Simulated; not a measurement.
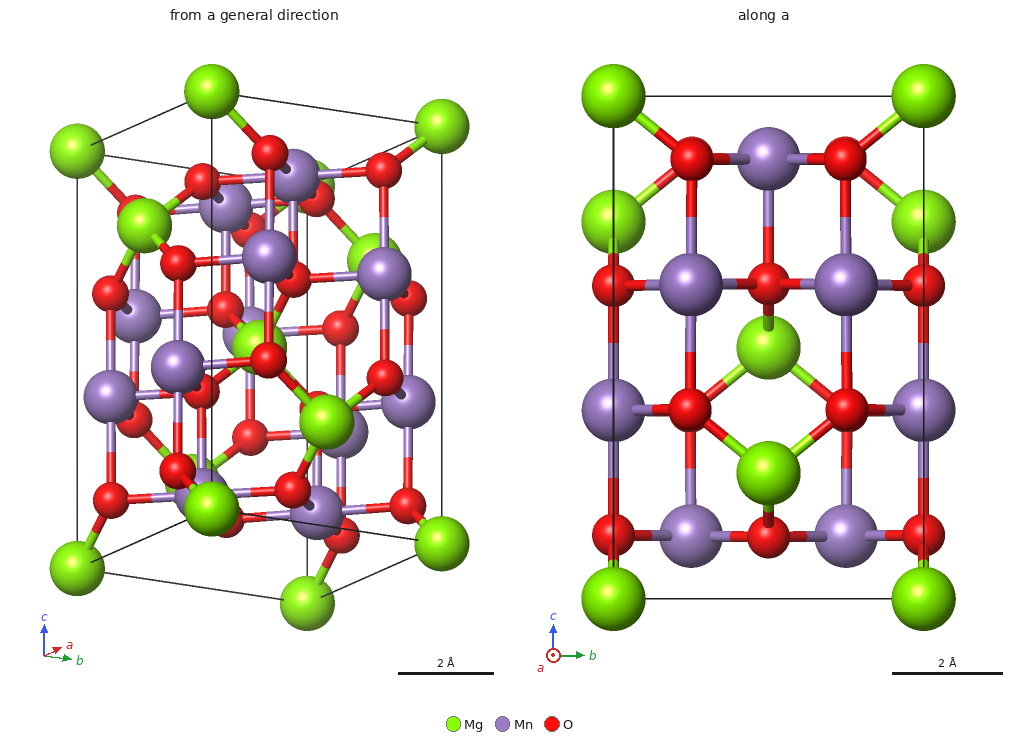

Structure drawing (ball-and-stick), viewed from a general direction and along the a axis. The wireframe shows the conventional unit cell.

Cell dimensions are a = 5.66 Å, b = 5.66 Å, c = 9.18 Å, α = 90.00°, β = 90.00°, γ = 90.00°.

A stick is drawn for Mg–O up to 2.33 Å, Mn–O up to 2.51 Å (cut-off distances).

The composition is MgMn2O4.

Question: What kind of lattice is this?

Answer: Body-centred tetragonal.

Question: What does the coordination shell of O look like?

Answer: Three Mn and one Mg (about 2.0 to 2.3 Å to Mn, 1.8 Å to Mg).

Question: How far does the bonding extend?

Answer: The bonds build a three-dimensional framework.

Where the cell comes from: a structure as deposited in the Crystallography Open Database, scaled to 96.8 % of the listed volume. No relaxation was applied. It went into a calculation with the program.

At this level of theory the cell isn't at rest (stretched, at -9 GPa and force components up to 3.2 eV/Å), so its distances can differ from those at equilibrium, the more so the softer the solid.

Timing: the run behind this (14 atoms in its input) took 84 s of wall time on 2 threads (processor not recorded). The program was a development build.
